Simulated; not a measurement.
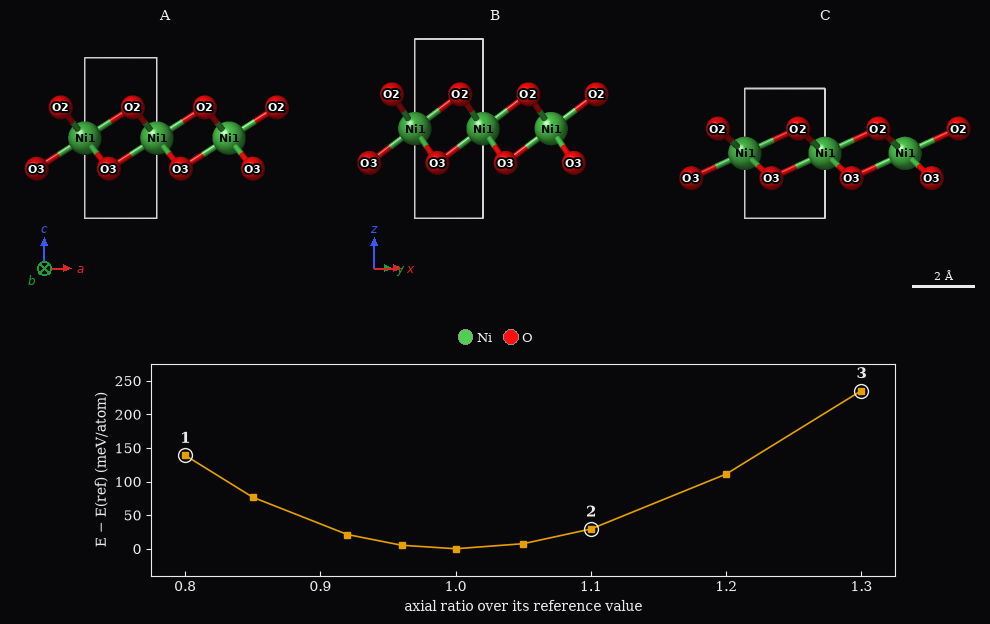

A crystal of NiO2 (P-3m1): the ratio of the cell's length along z to its lengths across, counted as 1 for the reference, is changed at fixed volume (a c/a path), with the atoms kept at their fractional coordinates. x, y and z are the Cartesian axes of the input. The frames are shuffled; the numbered points of the plot belong to them. A ball-and-stick model of the cell of the calculation, repeated 2 × 2 × 1 with one cell outlined, seen along the b axis.

Theory: DFT PBEsol, scalar-relativistic, plane waves, PAW. Set-up: plane-wave cutoff 420 eV; k-point mesh 12 × 12 × 6; occupations gaussian; smearing width 0.05 eV; no spin polarisation. Energies (free energies at the smearing named) are counted from the relaxed crystal.

### Which frame belongs to which numbered point?

Point 1 is frame C (the relative ratio 0.80, 139.1 meV/atom); 2 is frame A (the relative ratio 1.10, 29.4 meV/atom); 3 is frame B (the relative ratio 1.30, 235.4 meV/atom). Of the computed points the lowest is at the relative ratio 1.00, 0.0 meV/atom. The end points stand at 139.1 meV/atom (0.80) and 235.4 meV/atom (1.30). The distortion keeps the space group P-3m1. At the relative ratio 1.30 the cell of the drawing goes a 2.785 → 2.551 Å, b 2.785 → 2.551 Å, c 4.879 → 5.811 Å.

Time and hardware: 9 of the runs behind this (PBEsol single point; inputs of 3 atoms) took 1.7 to 2.3 s of wall time each (median 1.8 s), on one thread of Intel Xeon 6975P-C (Granite Rapids). Launch command: `dft run input.yaml --threads 1 --pin off --max-ram 2560MiB --backend cpu --events-out ev --progress --plain --runs-dir out`. The hosts were shared with other jobs. The program was a development build.
